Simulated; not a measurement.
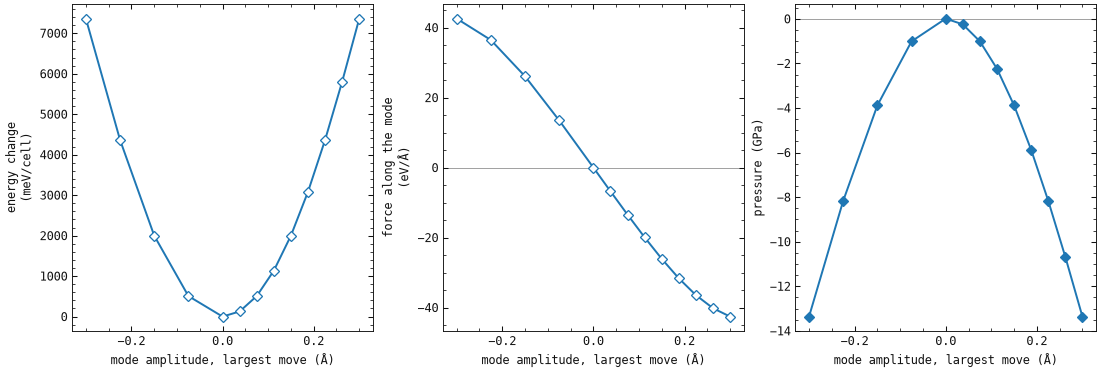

Figure. Energy change, force along the mode and pressure against mode amplitude for C, space group Im-3m (No. 229).

The points at mode amplitude −0.225, −0.075, 0.15 and 0.3 follow from computed ones by symmetry.

The energy rises on both sides of the starting structure, which is therefore the lowest of these points. The energy change is 7361.9 meV/cell at mode amplitude −0.3000 Å and 7361.9 meV/cell at 0.3000 Å; the lowest computed point is at mode amplitude 0.0000 Å (0.0 meV/cell), and no other minimum shows. The force along the mode falls from 42.6 eV/Å at mode amplitude −0.3000 Å to −42.6 eV/Å at 0.3000 Å, and changes sign near 0.000 Å. The pressure goes from −13.4 GPa at mode amplitude −0.3000 Å to −13.4 GPa at 0.3000 Å, not monotonically, with a high of 0.0 GPa at 0.0000 Å. The harmonic force constant k (E = k x²/2 near the start) is 181 eV/Å².

Calculation: a normal mode of the cell frozen into a crystal at growing amplitude, by plane-wave density functional theory with PAW datasets, free energies less that of the undisturbed cell, pressure positive in compression; scalar-relativistic. Level: r2SCAN, no spin polarisation.

| setting | value |
| --- | --- |
| wave cutoff | 500 eV |
| k mesh | 8×8×8 |
| occupations | Gaussian |
| smearing width | 0.05 eV |
| k shift | (0, 0, 0) (mesh steps) |
| start | relaxed |

The given structure:
```
CELL_PARAMETERS angstrom
-2.42911 2.42911 2.42911
2.42911 -2.42911 2.42911
2.42911 2.42911 -2.42911
ATOMIC_POSITIONS crystal
C 0.32546 0.00000 0.00000
C 0.67454 0.67454 0.67454
C 0.00000 0.32546 0.00000
C 0.00000 0.00000 0.32546
C 0.00000 0.67454 0.00000
C 0.32546 0.32546 0.32546
C 0.67454 0.00000 0.00000
C 0.00000 0.00000 0.67454
```

Displacement pattern for amplitude 1 (x, y, z for each atom, in the order of the cell):
```json
{"atom": "C1", "x": "0.82", "y": "0.41", "z": "0.41"}
{"atom": "C2", "x": "0.82", "y": "-0.41", "z": "-0.41"}
{"atom": "C3", "x": "-0.82", "y": "-0.41", "z": "0.41"}
{"atom": "C4", "x": "-0.82", "y": "0.41", "z": "-0.41"}
{"atom": "C5", "x": "-0.82", "y": "-0.41", "z": "0.41"}
{"atom": "C6", "x": "0.82", "y": "-0.41", "z": "-0.41"}
{"atom": "C7", "x": "0.82", "y": "0.41", "z": "0.41"}
{"atom": "C8", "x": "-0.82", "y": "0.41", "z": "-0.41"}
```

Run times: 9 of the runs behind this (r2SCAN single point; inputs of 8 atoms) took 2.4 to 8.6 s of wall time each (median 7.8 s), on 2 threads of Arm Neoverse V2. Launch command: `dft run input.yaml --threads 2 --pin off --max-ram 5120MiB --backend cpu --events-out ev --progress --plain --runs-dir out`. The hosts were shared, so the times are rough. The program was a development build.
